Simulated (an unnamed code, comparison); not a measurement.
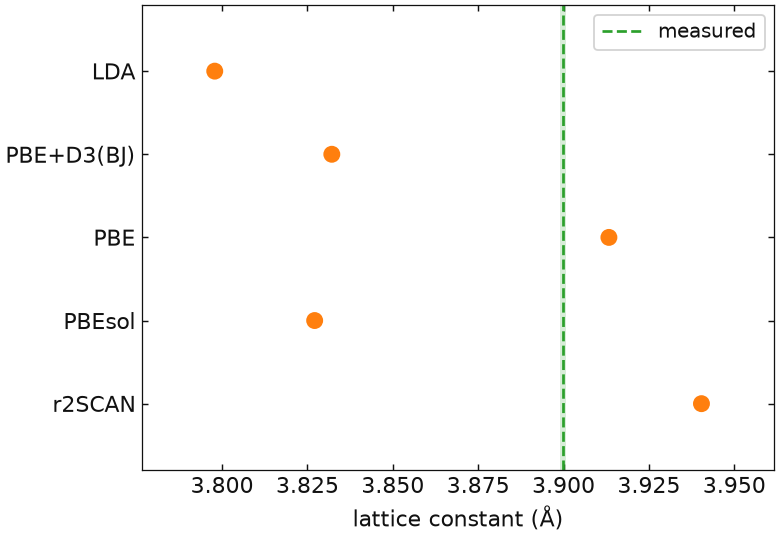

The plot gives the computed lattice constant b (P2_1/m, standard setting) by several levels of theory beside the measured value for HfTe₃ (monoclinic ZrSe3-type), space group P2_1/m (No. 11).

How it was computed, with the unnamed code: density functional and related methods for the ideal system with static nuclei, beside a published experiment.

```tsv
setting	value
measurement temperature	295 K
```

The measurement: powder XRD, Rietveld refinement; single-phase polycrystalline, slowly cooled.

Settings: LDA: 420 eV, k mesh 6×10×4, own relaxed cell; PBE+D3(BJ): 420 eV, k mesh 6×10×4, own relaxed cell; PBE: 420 eV, k mesh 6×10×4, own relaxed cell; PBEsol: 420 eV, k mesh 6×10×4, own relaxed cell; r2SCAN: 500 eV, k mesh 6×10×4, own relaxed cell.

**What is the measured value?**

The measured value is 3.8999 ± 0.0009 Å.

**Which level comes nearest, and how far is each from the measurement?**

Nearest: PBE. From nearest to farthest: PBE 3.913 (+0.3 %); r2SCAN 3.940 (+1.0 %); PBE+D3(BJ) 3.832 (−1.7 %); PBEsol 3.827 (−1.9 %); LDA 3.798 (−2.6 %) (values in Å).

Keep in mind: about the measurement and the calculation: same unique axis along the chains; room temperature against static cell.

Notes kept with the whole set of runs made for this paper; some concern runs or levels that aren't shown here:
- The PBE+D3(BJ) cell is sensitive to the k mesh: b moves from 3.747 to 3.832 Å between the 4×6×2 mesh of the earlier, looser relaxation and the final 6×10×4 mesh; a still denser mesh was not tried.
- Cells, moduli and phonons were computed without spin-orbit coupling.

Wall time of the runs with 8 atoms in the input, where recorded: PBE+D3(BJ) single point, 7.2 s; PBE+D3(BJ) cell relaxation (2 runs), 88 s to 4 min each; PBEsol cell relaxation, 3.1 min; LDA cell relaxation, 3.2 min; r2SCAN cell relaxation, 5.5 min; PBE cell relaxation, 5.9 min. They ran on 4 threads of Intel Xeon Platinum 8488C (Sapphire Rapids). The times give a sense of scale, and aren't a controlled comparison. The hosts were shared with other jobs. The unnamed code was a development build.
